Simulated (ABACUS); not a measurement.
## MnS: 7 runs along one coordinate

System: MnS (P6₃mc, 4 atoms in the cell).
Method: Kohn-Sham DFT of a periodic cell, PBEsol, PseudoDojo NC SR 0.4.1 PBEsol standard, spin-polarised (ABACUS 3.10.1).

The 7 runs differ only in the geometry, by an even scaling of the cell at fixed fractional positions. The structure derives from a Materials Project entry.

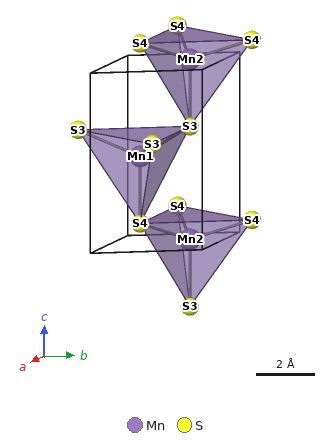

Figure 1. The structure of run 4 (polyhedral view of the cell of the calculation, seen slightly off an axis; polyhedra are completed across the faces of the cell; atoms are numbered from 1 in the order of the input). An atom can appear more than once, as a periodic image.

## Input of run 4
```
INPUT_PARAMETERS
suffix              MnS
calculation         scf
basis_type          pw
pseudo_dir          ./
symmetry            1
dft_functional      pbesol
ecutwfc             97
pseudo_rcut         7
nspin               2
nbands              30
ks_solver           dav
smearing_method     fd
smearing_sigma      0.00367493
scf_thr             1e-08
scf_nmax            100
mixing_type         broyden
mixing_beta         0.4
cal_force           1
cal_stress          1
kpar                4
```

## File STRU of run 4
```
ATOMIC_SPECIES
Mn 54.9380 Mn.upf
S 32.0600 S.upf

LATTICE_CONSTANT
1.8897261246

LATTICE_VECTORS
3.9535769233 0.0000000000 0.0000000000
-1.9767884617 3.4238980514 0.0000000000
0.0000000000 0.0000000000 6.3425288600

ATOMIC_POSITIONS
Direct

Mn
0.0
2
0.6666666667 0.3333333333 0.4988446700 1 1 1 mag 4
0.3333333333 0.6666666667 0.9988446700 1 1 1 mag 4

S
0.0
2
0.3333333333 0.6666666667 0.6261543000 1 1 1 mag 0
0.6666666667 0.3333333333 0.1261543000 1 1 1 mag 0
```

## File KPT of run 4
```
K_POINTS
0
Gamma
8 8 4 0 0 0
```

Command:
```bash
OMP_NUM_THREADS=1 mpirun -np 4 abacus > log
```

Lattice vectors (Å) and fractional positions of run 4:
```
   3.953577    0.000000    0.000000
  -1.976788    3.423898    0.000000
   0.000000    0.000000    6.342529
Mn  0.666667  0.333333  0.498845
Mn  0.333333  0.666667  0.998845
S   0.333333  0.666667  0.626154
S   0.666667  0.333333  0.126154
```

Run 6 differs from it as follows:
```diff
-3.9535769233 0.0000000000 0.0000000000
--1.9767884617 3.4238980514 0.0000000000
-0.0000000000 0.0000000000 6.3425288600
+4.0056036386 0.0000000000 0.0000000000
+-2.0028018193 3.4689545085 0.0000000000
+0.0000000000 0.0000000000 6.4259927585
```

## Results, with one run withheld

| run | volume per atom (Å³) | free energy per atom, from the lowest run given (meV) | pressure (GPa) |
| --- | --- | --- | --- |
| 1 | 20.176 | 12.74 | 3.25 |
| 2 | 20.606 | 5.46 | 2.18 |
| 3 | 21.035 | 1.20 | 1.01 |
| 4 | 21.464 | 0.00 | −0.12 |
| 5 | 21.893 | 1.69 | −1.16 |
| 6 | 22.323 | ? | ? |
| 7 | 22.752 | 13.22 | −3.14 |

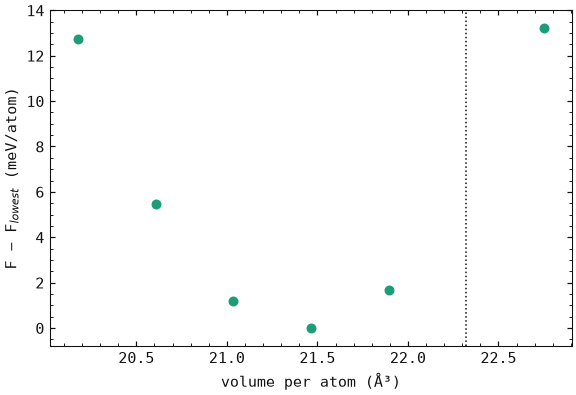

Figure 2. Free energy per atom of the runs given; the dotted line marks run 6.

Estimate the energy of run 6 from the others.

A cubic polynomial in V^(−2/3) (the Birch–Murnaghan form), fitted to the 6 runs given, misses them by at most 0.03 meV per atom. With x = V^(−2/3) − 0.13017 Å⁻², it reads F = 0.14131 + 523.6 x + 4.738e+05 x² − 5.7665e+06 x³ (meV per atom). At run 6 it gives 6.13 meV per atom, and the run itself gives 6.12. The slope of the fit gives a pressure −dF/dV of −2.16 GPa there, and the run prints −2.17 GPa. The fit has its minimum at 21.428 Å³ per atom, where V d²F/dV² gives 54 GPa. Cell shape and fractional positions are held, so this is the stiffness under even scaling; the relaxed bulk modulus wasn't computed.

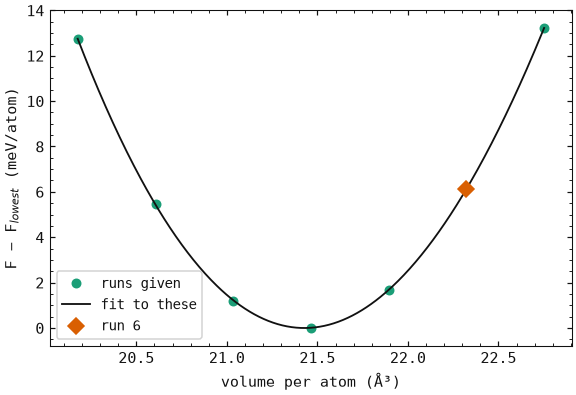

Figure 3. The fit and the withheld run.

## Some lines of the output (run 6)
```
[...]
 E_Fermi        0.5212699142         7.0922410289
 E_Fermi        0.5303680176         7.2160270758
 E_Fermi        0.5340038230         7.2654947473
 E_Fermi        0.5338525412         7.2634364526
 E_Fermi        0.5338666451         7.2636283450
 E_Fermi        0.5341068359         7.2668963093
 E_Fermi        0.5342816166         7.2692743220
 E_Fermi        0.5341827814         7.2679296012
 E_KS(sigma->0) -479.3238823412      -6521.5359873220
 E_Fermi        0.5341802090         7.2678946015
 final etot is -6521.5387038 eV
 EFERMI = 7.2678946015 eV
 TOTAL-PRESSURE: -21.692744 KBAR
 !FINAL_ETOT_IS -6521.5387037632672218 eV
```

Cost: 7 timed runs behind this (PBEsol equation of state; inputs of 4 atoms) took 62 to 77 s of wall time each (median 66 s), on 4 MPI ranks of Intel Xeon 6975P-C (Granite Rapids). The hosts were shared with other jobs.
